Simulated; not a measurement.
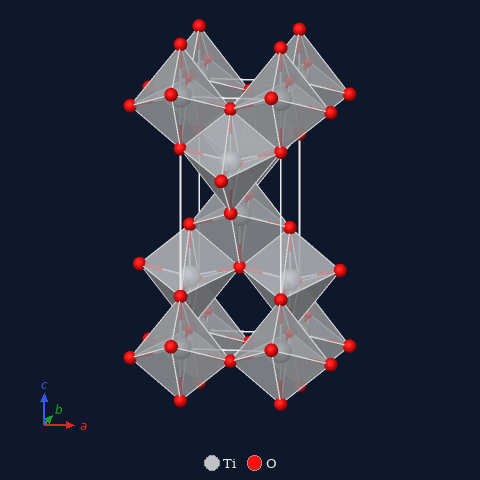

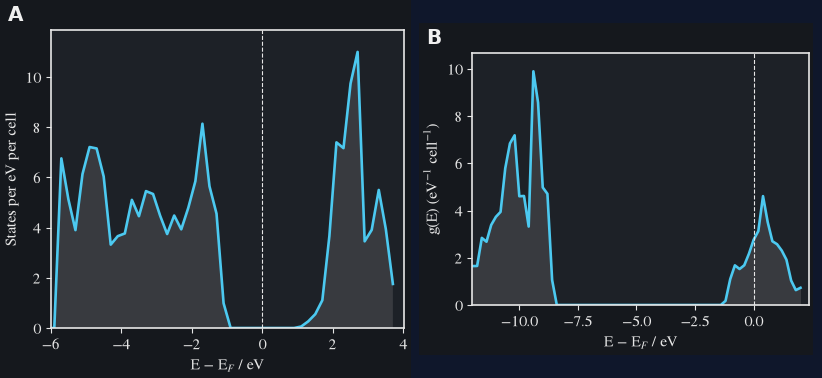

The first picture shows a structure, the second two computed total densities of states of different materials (energies from the Fermi level, put mid-gap where there is a gap). The structure was calculated with DFT, LDA, all-electron LAPW, scalar-relativistic, no spin polarisation.

> Which plot belongs to the structure shown?

A. The structure is TiO$_{2}$, space group I4_1/amd (No. 141), 6 atoms in the cell, and the calculation gives a gap of 2.1 eV. The other plot: B is TaF$_{3}$, space group Pm-3m, 4 atoms in the cell (PBE, metal).

Of two timed runs behind this (inputs of 4 to 6 atoms), the shorter took 45 s of wall time and the longer 3.3 min, on 1 to 2 threads of Arm Neoverse V1. The hosts were shared, so the times are rough. The program was a development build.
